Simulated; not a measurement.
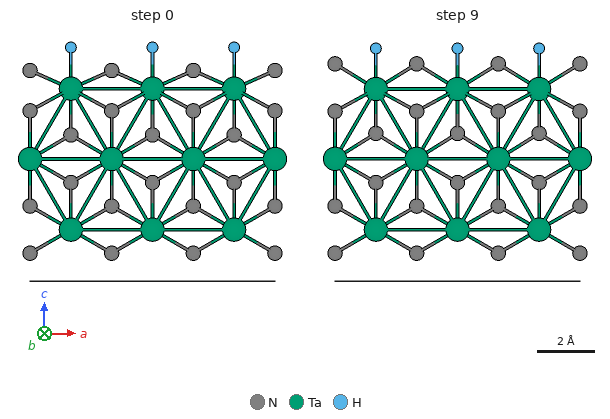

The structure of a slab of composition Ta6HN6 (cut from the P6_3/mmc phase) before (left) and after (right) a constrained relaxation, at one scale.

The picture is a ball-and-stick view of the 3 × 1 repeat of the cell, outlined in the plane, without the vacuum, seen along the b axis.

Case: H put at a hollow Ta-Ta site. The slab is the (1 0 0) face of TaN with H on it. 5 atoms are held fixed.

All numbers below come from DFT r2SCAN, scalar-relativistic, plane waves, PAW. Set-up: plane-wave cutoff 500 eV; k-point mesh 10 × 5 × 1; occupations gaussian; smearing width 0.1 eV; no spin polarisation; dipole correction; atoms relaxed in a fixed cell; force threshold 0.03 eV/Å; at most 70 steps.

Q: Describe what moved and what it gained.

A: The largest move is that of an N atom, 0.24 Å along the normal (+c). Largest moves by element: N 0.24 Å, Ta 0.08 Å, H 0.04 Å. The cell stays as it was. Some distances before and after: Ta–Ta 2.793 → 2.954 Å, Ta–Ta 3.099 → 2.937 Å, N–Ta 2.114 → 2.255 Å, N–Ta 2.265 → 2.212 Å. Bond angles that change, for instance: Ta–N–Ta 144.5° → 133.3°, Ta–N–Ta 86.7° → 80.1°, Ta–N–Ta 80.6° → 86.2°. After 8 accepted moves (9 points after the start) the energy has fallen by 0.213 eV per cell of the calculation. The largest force component left free by the constraints goes from 1.5 to 0.022 eV/Å. The line search rejected the trial step at point 6 of the run, counted from 0. The run took 2.6 min on 4 threads of Intel(R) Xeon(R) 6975P-C (Granite Rapids) (shared host), peak memory 2.2 GiB.

Limits of the set-up: the cell has an odd number of electrons but was run without spin polarisation; the periodic images lie only 2.9 Å apart, so the values are limited by the cell's size.
